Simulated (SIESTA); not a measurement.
**TiS: 7 runs along one coordinate**

System: TiS (P-6m2, 2 atoms in the cell).
Method: Kohn-Sham DFT of a periodic cell, PBEsol, PseudoDojo 0.4 standard, converted to PSML, no spin polarisation (SIESTA 5.4.2).

The 7 runs differ only in the geometry, by an even scaling of the cell at fixed fractional positions. The structure derives from a Materials Project entry.

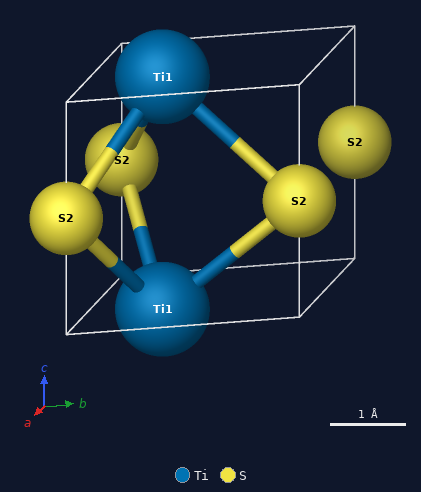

Figure 1. The structure of run 4 (ball-and-stick view of the cell of the calculation, seen slightly off an axis; atoms are numbered from 1 in the order of the input). An atom can appear more than once, as a periodic image.

**Input of run 4**
```
SystemName                      TiS
SystemLabel                     TiS
NumberOfSpecies                 2
NumberOfAtoms                   2
%block ChemicalSpeciesLabel
  1  22 Ti
  2  16 S
%endblock ChemicalSpeciesLabel

LatticeConstant                 1.0 Ang
%block LatticeVectors
     3.2671707815     0.0000000000     0.0000000000
    -1.6335853908     2.8294528953     0.0000000000
     0.0000000000     0.0000000000     3.2170621100
%endblock LatticeVectors
AtomicCoordinatesFormat         Fractional
%block AtomicCoordinatesAndAtomicSpecies
     0.6666666667     0.3333333333     0.0000000000  1  Ti
     0.0000000000     0.0000000000     0.5000000000  2  S
%endblock AtomicCoordinatesAndAtomicSpecies

%block kgrid.MonkhorstPack
    9   0   0  0.0
    0   9   0  0.0
    0   0   8  0.0
%endblock kgrid.MonkhorstPack
XC.Functional                   GGA
XC.Authors                      PBEsol
PAO.BasisSize                   DZP
PAO.EnergyShift                 0.003 Ry
Mesh.Cutoff                     800 Ry
OccupationFunction              FD
ElectronicTemperature           0.05 eV
MaxSCFIterations                120
SCF.MustConverge                false
SCF.Mixer.Method                Pulay
SCF.Mixer.Weight                0.25
SCF.Mixer.History               8
SCF.DM.Tolerance                5.0e-05
SCF.H.Tolerance                 1.0e-03 eV
WriteForces                     true
Charge.Mulliken                 end
%block PAO.Basis
  Ti 5
  n=3 0 2
    3.151 0.000
  n=4 0 2
    8.703 0.000
  n=3 1 2
    3.568 0.000
  n=4 1 1
    8.703
  n=3 2 2
    6.267 0.000
%endblock PAO.Basis
```

Command:
```bash
siesta < TiS.fdf > TiS.out 2>&1
```

Run 6 differs from it as follows:
```diff
-     3.2671707815     0.0000000000     0.0000000000
-    -1.6335853908     2.8294528953     0.0000000000
-     0.0000000000     0.0000000000     3.2170621100
+     3.3101648012     0.0000000000     0.0000000000
+    -1.6550824006     2.8666868085     0.0000000000
+     0.0000000000     0.0000000000     3.2593967294
```

**Results, with one run withheld**

```csv
run,volume per atom (Å³),"free energy per atom, from the lowest run given (meV)",pressure (GPa)
1,13.978,9.21,6.05
2,14.275,1.43,2.42
3,14.572,0.00,−0.83
4,14.870,4.27,−3.73
5,15.167,13.73,−6.38
6,15.465,?,?
7,15.762,45.97,−10.79
```

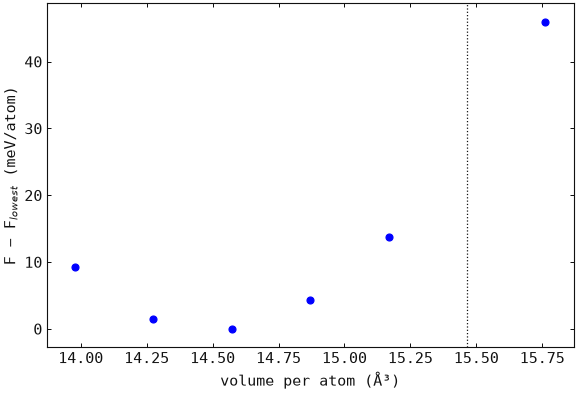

Figure 2. Free energy per atom of the runs given; the dotted line marks run 6.

Estimate the energy of run 6 from the others.

A cubic polynomial in V^(−2/3) (the Birch–Murnaghan form), fitted to the 6 runs given, misses them by at most 0.02 meV per atom. With x = V^(−2/3) − 0.16626 Å⁻², it reads F = 1.9242 − 2173.8 x + 5.5299e+05 x² + 4.1206e+05 x³ (meV per atom). At run 6 it gives 27.79 meV per atom, and the run itself gives 27.82. The slope of the fit gives a pressure −dF/dV of −8.73 GPa there, and the run prints −8.73 GPa. The fit has its minimum at 14.494 Å³ per atom, where V d²F/dV² gives 154 GPa. Cell shape and fractional positions are held, so this is the stiffness under even scaling; the relaxed bulk modulus wasn't computed.

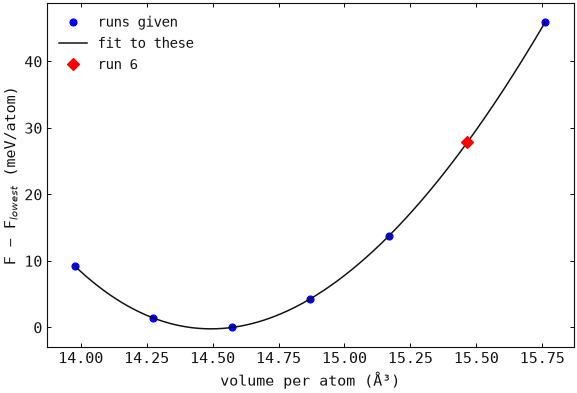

Figure 3. The fit and the withheld run.

**Some lines of the output (run 6)**
```
[...]
outcell: Cell volume (Ang**3)        :     30.9291
stepf: Fermi-Dirac step function
siesta: Etot    =     -1915.389544
siesta: FreeEng =     -1915.391446
        iscf     Eharris(eV)        E_KS(eV)     FreeEng(eV)     dDmax    Ef(eV) dHmax(eV)
siesta: E_KS(eV) =            -1916.2220
siesta: E_KS - E_eggbox =     -1916.2220
siesta: Etot    =     -1916.221961
siesta: FreeEng =     -1916.225207
siesta:         Fermi =      -5.619834
siesta: Cell volume =         30.929086 Ang**3
    Orbital volume contribution        =           2.079854 eV
```

Notes: Points of doubt noted for this run: mulliken charges of long orbitals. With a small basis of atomic orbitals these values can differ much from converged plane-wave results.

Time and hardware: 7 timed runs behind this (PBEsol single point; inputs of 2 atoms) needed 51 to 55 s of wall time each (median 53 s), on one thread of Arm Neoverse V1. The hosts were shared, so the times are rough.
